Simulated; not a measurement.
Here is a crystal structure:

```cif
data_structure
_symmetry_space_group_name_H-M 'P 1'
_symmetry_Int_Tables_number 1
_cell_length_a 3.8817
_cell_length_b 3.8817
_cell_length_c 6.3951
_cell_angle_alpha 90.000
_cell_angle_beta 90.000
_cell_angle_gamma 120.000
_cell_volume 83.45
loop_
_atom_site_label
_atom_site_type_symbol
_atom_site_fract_x
_atom_site_fract_y
_atom_site_fract_z
_atom_site_occupancy
Ga1 Ga 0.66667 0.33333 0.49995 1
Ga2 Ga 0.33333 0.66667 0.99995 1
P1 P 0.66667 0.33333 0.87405 1
P2 P 0.33333 0.66667 0.37405 1
```

> Before looking at a picture, describe the arrangement of atoms.

Composition: GaP. The atoms follow space group P6_3mc (No. 186); the Bravais lattice is primitive hexagonal. In terms of structure types, this is wurtzite. Cell content 2 Ga, 2 P; Z = 2. The polyhedra are GaP4 tetrahedra; they share corners. Around each Ga lie four P in a tetrahedral arrangement at 2.38 to 2.39 Å. Around each P lie four Ga in a tetrahedral arrangement at 2.38 to 2.39 Å. The bonds build a three-dimensional framework.

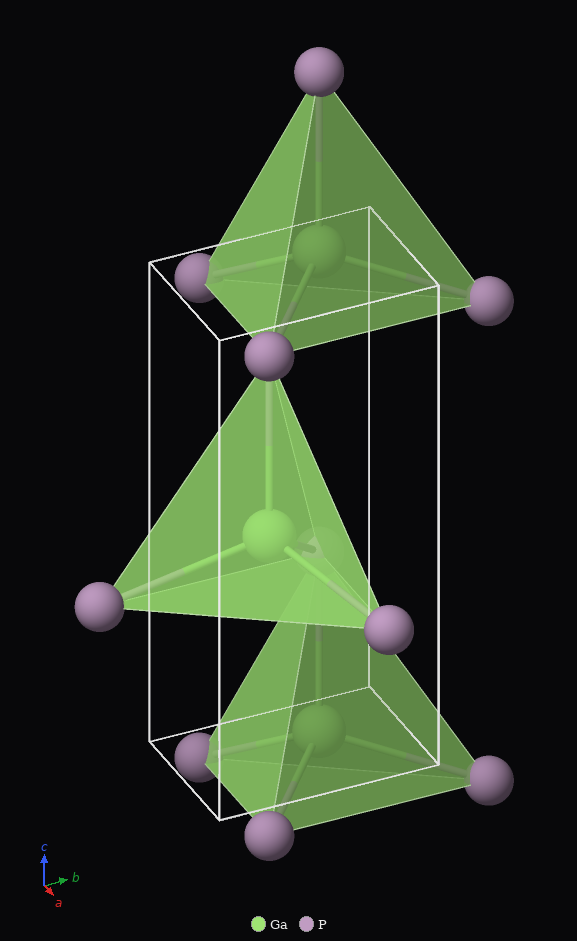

A polyhedral rendering, viewed slightly off an axis. The lines enclose the conventional unit cell; boundary atoms appear with their images. A few atoms beyond the faces are included.

Provenance: a structure listed in the Materials Project. Atoms and cell were optimised with DFT PBE, scalar-relativistic, plane waves, PAW.

Run time: the PBE cell relaxation behind this (4 atoms in its input) took 39 s of wall time on one thread of Intel Xeon Platinum 8488C (Sapphire Rapids), with a peak memory of 0.44 GiB. Command: `dft run input.yaml --threads 1 --pin off --max-ram 3072MiB --backend cpu --events-out ev --progress --plain --runs-dir out`. The host was shared with other jobs. The program was a development build.
